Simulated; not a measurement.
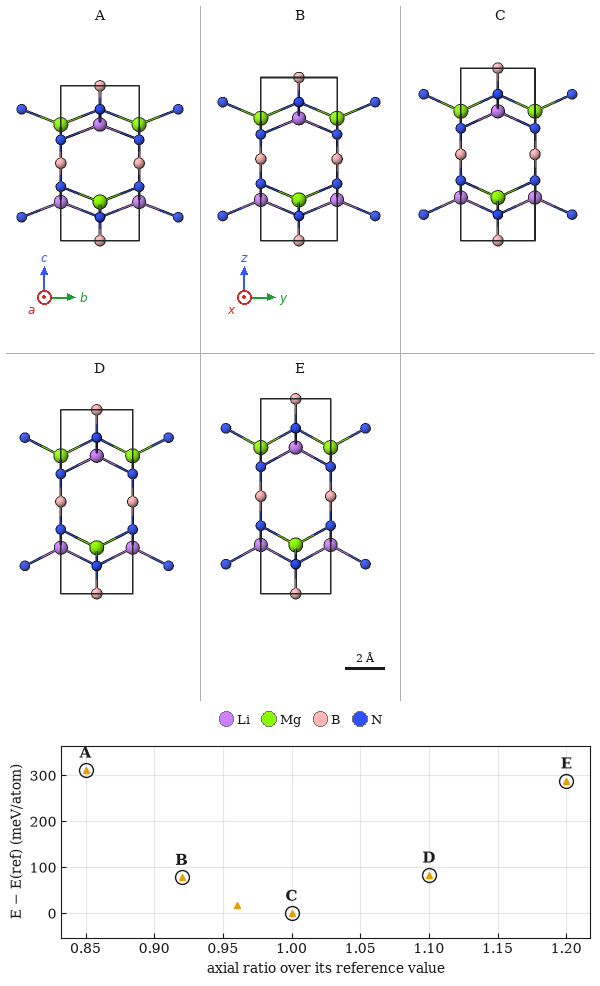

Energy scan for crystalline LiMgBN$_{2}$ (I-4m2), in which the ratio of the cell's length along z to its lengths across, counted as 1 for the reference, is changed at fixed volume (a c/a path), with the atoms kept at their fractional coordinates. x, y and z are the Cartesian axes of the input. The lettered frames are marked on the plot. The picture is a ball-and-stick view of the conventional cell (2 times the calculation's cell), seen along the a axis. Lengths and directions refer to the drawn axes.

Theory: DFT PBE, scalar-relativistic, plane waves, PAW. Settings: plane-wave cutoff 420 eV; k-point mesh 10 × 10 × 10; occupations gaussian; smearing width 0.05 eV; no spin polarisation. Energies (free energies at the smearing named) are counted from the cell as listed in its source, which wasn't relaxed.

**Read off the main features of the energy profile.**

The lowest computed point lies at the relative ratio 1.00 (0 meV/atom). The end points stand at 312 meV/atom (0.85) and 288 meV/atom (1.20). The distortion keeps the space group I-4m2. At the relative ratio 1.20 the cell of the drawing goes a 3.819 → 3.594 Å, b 3.819 → 3.594 Å, c 8.887 → 10.036 Å.

Time and hardware: 6 of the runs behind this (PBE single point; inputs of 5 atoms) needed 4.4 to 5 s of wall time each (median 5 s), on one thread (processor not recorded). The program was a development build.
